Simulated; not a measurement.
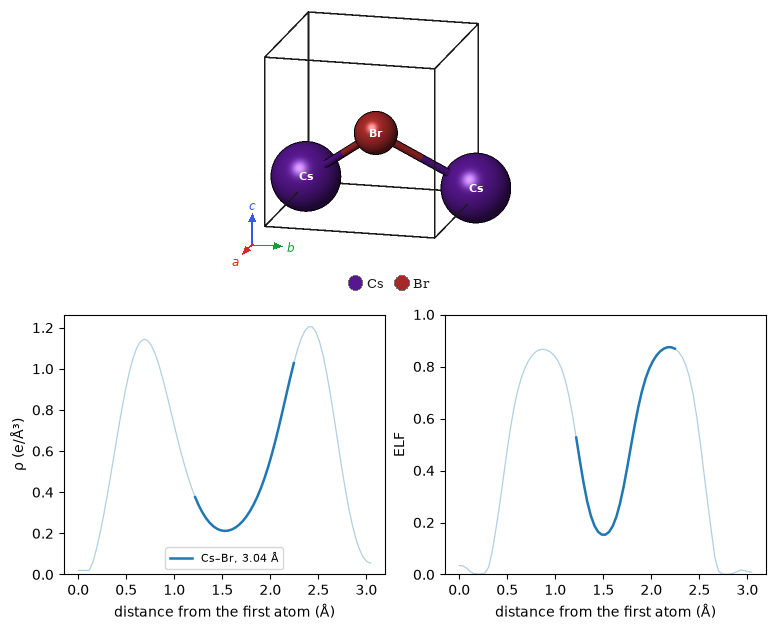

Figure. CsBr. Valence pseudo-density and ELF along straight lines between neighbouring atoms. Thin, pale parts lie inside the atomic spheres. The structure is drawn too.

Space group Pm; not relaxed (largest force 1.6 eV/Å); computed pressure about 4 GPa in this cell.

The calculation used DFT PBEsol, scalar-relativistic, plane waves, PAW.

Core electrons are frozen (PAW), and the valence fields are smoothed inside the atomic spheres.

```
Cs Br
1.0
     4.24021    0.00000    0.00000
     0.00000    0.00000   -4.24021
     0.00000    4.24021    0.00000
Cs Br
1 1
Direct
  0.05853 0.00000 0.04390
  0.40265 0.50000 0.42698
```

What can be read from the curves?

Cs–Br (3.04 Å): ρ at the midpoint is about 0.21 e/Å³; the ELF is about 0.15 at the midpoint: an ionic contact with no shared pair.

The PBEsol single point behind this (2 atoms in its input) took 9.3 s of wall time on one thread of Arm Neoverse V2, with a peak memory of 0.37 GiB. The host was shared, and the program was a development build.
